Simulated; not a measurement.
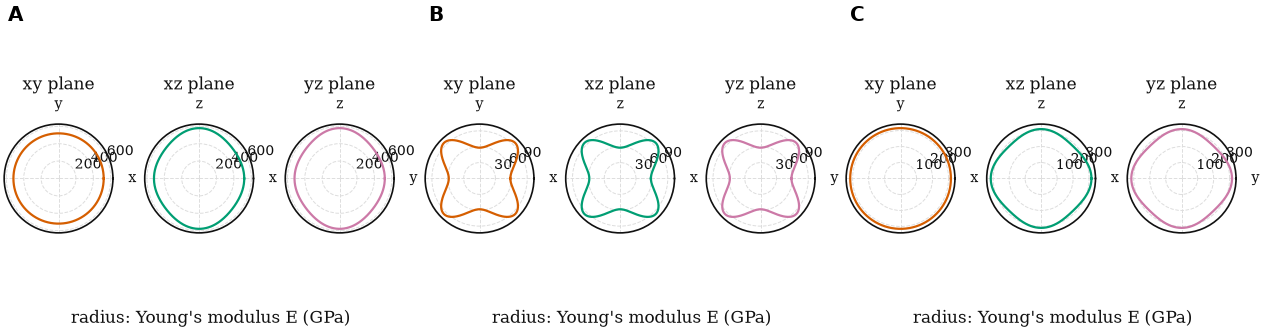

Each panel shows the Young's modulus as a function of direction in the xy, xz and yz planes for one of these solids: AlN, P6_3mc (No. 186), 10.5 Å³/atom, ions relaxed; NbN, P6_3/mmc (No. 194), 10.4 Å³/atom, ions relaxed; ZnS, F-43m (No. 216), 19.2 Å³/atom, ions relaxed.

Calculation: elastic stress-strain coefficients at zero temperature from small strains of the given cell, Voigt order xx yy zz yz xz xy, Cartesian axes of the cell vectors; plane waves with PAW datasets, Γ-centred k mesh. Level: PBEsol, no spin polarisation.

Match the panels to the solids.

Answer. A is NbN (E along x, y, z: 519, 519, 579 GPa); B is ZnS (E along x, y, z: 58.1, 58.1, 58.1 GPa); C is AlN (E along x, y, z: 315, 315, 309 GPa).

For NbN, limits of the calculation: metal sensitive to the k mesh.

Run times: 3 timed runs behind this (PBEsol elastic-constant; inputs of 2 to 4 atoms) needed 1.8 to 8 min of wall time each, on one thread of Arm Neoverse V2. The hosts were shared with other jobs. The program was a development build.
